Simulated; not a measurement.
Read the following structure.

```
Sn
1.0
     6.35869    0.00000    0.00000
     0.00000    6.35869    0.00000
     0.00000    0.00000    6.35869
Sn
8
Direct
  0.50000 0.00000 0.50000
  0.25000 0.25000 0.25000
  0.50000 0.50000 0.00000
  0.25000 0.75000 0.75000
  0.00000 0.00000 0.00000
  0.75000 0.25000 0.75000
  0.00000 0.50000 0.50000
  0.75000 0.75000 0.25000
```

Question: Interpret the file: composition, symmetry and coordination.

Answer: The element is tin. It belongs to space group Fd-3m (No. 227) and has a face-centred cubic lattice. Structure type: diamond. The cell holds eight atoms. Each Sn has four Sn in a tetrahedral arrangement at 2.75 Å. The bonds build a three-dimensional framework.

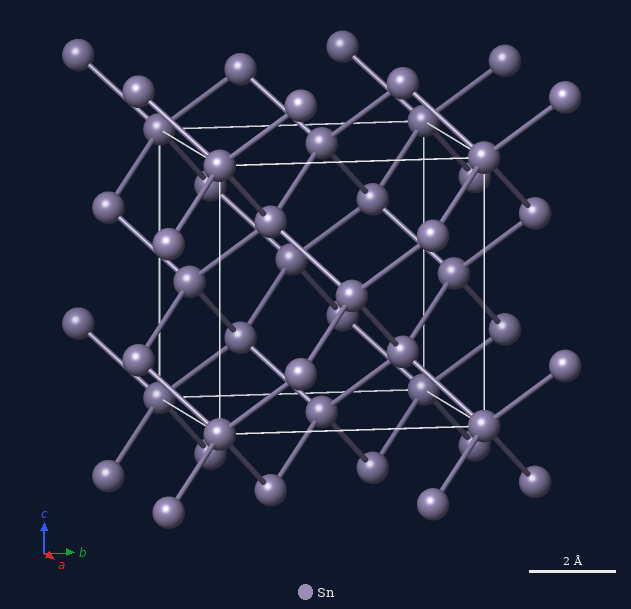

Shown here is a ball-and-stick view of the crystal, taken slightly off an axis. The edges of the conventional unit cell are marked. Neighbours across the faces are drawn wherever a bond reaches them. Colours: tin purple.

Source of the structure: a structure as deposited in the Crystallography Open Database. The cell was then strained or its atoms displaced on purpose. It went into a calculation with the program.

At this level of theory the cell isn't at rest (compressed, at 4 GPa), so its distances can differ from those at equilibrium, the more so the softer the solid.

The run behind this (2 atoms in its input) took 3 s (wall time) on one thread of Intel Xeon 6975P-C (Granite Rapids), with a peak memory of 0.43 GiB. Command: `dft run input.yaml --threads 1 --pin off --max-ram 3072MiB --backend cpu --events-out ev --progress --plain --runs-dir out`. The host was shared, so the time is rough. The program was a development build.
